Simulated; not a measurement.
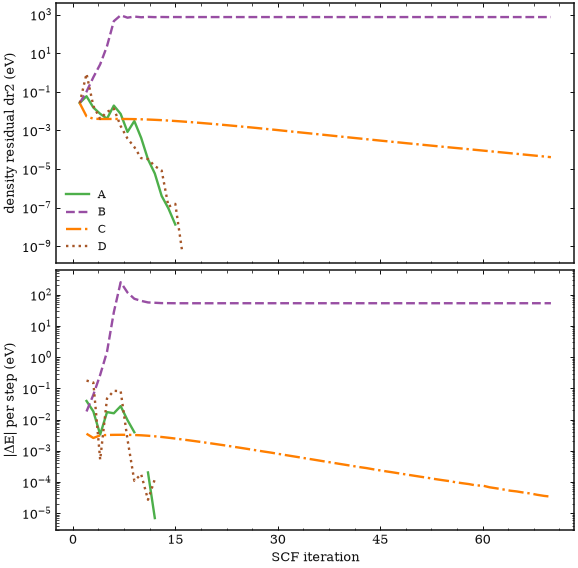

Several SCF runs on one cell, each with SCF settings of its own.
GdSe (Fm-3m, 2 atoms in the cell); DFT, PBE, PAW, plane waves, scalar-relativistic; cutoff 420 eV, 6×6×6 k-mesh, Gaussian smearing of 0.03 eV, no spin polarisation.
All start from atomic densities corrected by a trained network.

A: default SCF settings
B: linear mixing, beta 0.3, no preconditioner
C: linear mixing, beta 0.1, no preconditioner
D: Broyden, beta 0.7, history 4, no preconditioner

> How did each run end?

Run A converged in 15 iterations. Run D converged in 16 iterations. Run B stopped unconverged after 70 (the residual grew by about 4 orders of magnitude and ended in a two-step oscillation). Run C stopped unconverged after 70 (slow but unfinished convergence).

The converged runs agree in energy within 1 meV per atom.

Cost: 4 timed runs behind this (inputs of 2 atoms; 2 unconverged or failed) lasted 1.1 to 8.8 s of wall time each, on 2 threads of Arm Neoverse V1. The hosts were shared with other jobs. The program was a development build.
